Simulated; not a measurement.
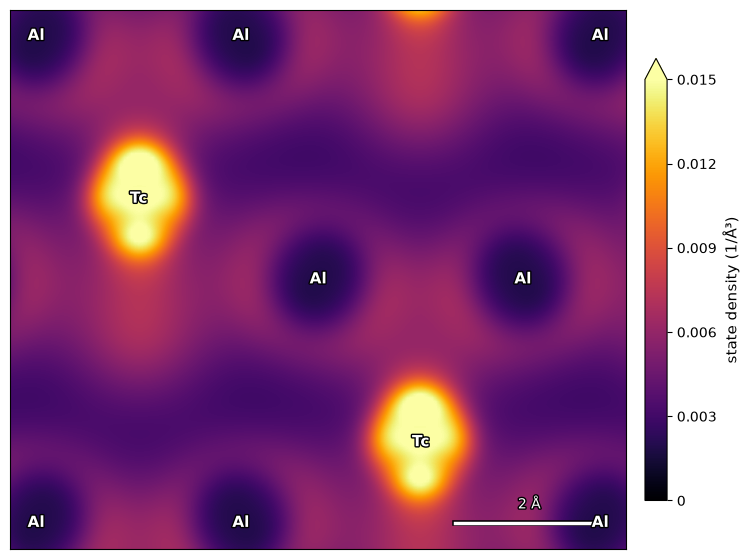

Figure 1: Al$_{6}$Tc. Density of the Kohn–Sham states from −7.1 to −3.6 eV about the Fermi level (the middle third of the occupied valence band), scaled to one electron a cell: a map on the (001) plane of the conventional cell.

Space group Cmcm. The cell comes from a database of computed structures, not from a measurement.

All numbers below come from an electronic-structure code, DFT PBEsol, scalar-relativistic, plane waves, PAW.

Core electrons are frozen (PAW), so the fields are smoothed inside the atomic spheres.

Input

```
crystal:
  lattice:
    - [3.7854482309, -3.2680346217, 0.0]
    - [3.7854482309, 3.2680346217, 0.0]
    - [0.0, 0.0, 8.97717816]
  atoms:
    - { symbol: Al, position: [0.32421934, 0.32421934, 0.0] }
    - { symbol: Al, position: [0.67578066, 0.67578066, 0.5] }
    - { symbol: Al, position: [0.67578066, 0.67578066, 0.0] }
    - { symbol: Al, position: [0.32421934, 0.32421934, 0.5] }
    - { symbol: Al, position: [0.86562793, 0.13437207, 0.6006225] }
    - { symbol: Al, position: [0.13437207, 0.86562793, 0.1006225] }
    - { symbol: Al, position: [0.86562793, 0.13437207, 0.8993775] }
    - { symbol: Al, position: [0.13437207, 0.86562793, 0.3993775] }
    - { symbol: Al, position: [0.97324393, 0.38968594, 0.25] }
    - { symbol: Al, position: [0.02675607, 0.61031406, 0.75] }
    - { symbol: Al, position: [0.61031406, 0.02675607, 0.25] }
    - { symbol: Al, position: [0.38968594, 0.97324393, 0.75] }
    - { symbol: Tc, position: [0.45754486, 0.54245514, 0.25] }
    - { symbol: Tc, position: [0.54245514, 0.45754486, 0.75] }
basis:
  ecutwfc: 600
  fft_grid_basis: typed
kpoints:
  mp_grid: { grid: [8, 8, 4] }
hamiltonian:
  xc: pbesol
  pseudopotentials: { kind: paw }
scf:
  occupations: { method: gaussian, width: 0.05 }
  n_extra_bands: 14
output:
  forces: true
  stress: false
  eigenvalues: true
  bader: false
  write_density: false
  volumetric_format: npy
  band_densities:
    - { e_range: [-0.25, 0.25] }
    - { e_range: [-1.2, 0.0] }
    - { e_range: [0.0, 1.2] }
    - { e_range: [-10.73, -7.14] }
    - { e_range: [-7.14, -3.57] }
  dos:
    e_range: [-30, 8]
    de: 0.02
    method: { smearing: { sigma: 0.03, scheme: gaussian } }
    projected: { site_lists: { Al: [Al], Tc: [Tc] } }
checkpoint:
  read: start.run
  write: ck
  compress: false
  write_wavefunctions: false
  write_every: 100000
```

Command:

```sh
dft run input.yaml --threads 4 --pin off --max-ram 8192MiB --backend cpu --events-out ev --progress --plain --runs-dir out
```

The picture shows the conventional cell (a = 7.57 Å, b = 6.54 Å, c = 8.98 Å, α = 90.00°, β = 90.00°, γ = 90.00°).

Which atoms and orbitals make up these states?

Answer. Löwdin projections on the PAW files' atomic orbitals give Al 3p (50 %), Al 3s (30 %) and Tc 4d (15 %). At the bottom of an sp band the diffuse p orbitals of such a set take a share of s-like charge between the atoms, so the p share there is overstated.
In space (atomic cells sized by Bader volumes) the density divides as Al about 70 % and Tc about 30 %.

The run took 33 s on 4 threads of Arm Neoverse N1 (shared host), peak memory 1.3 GiB.
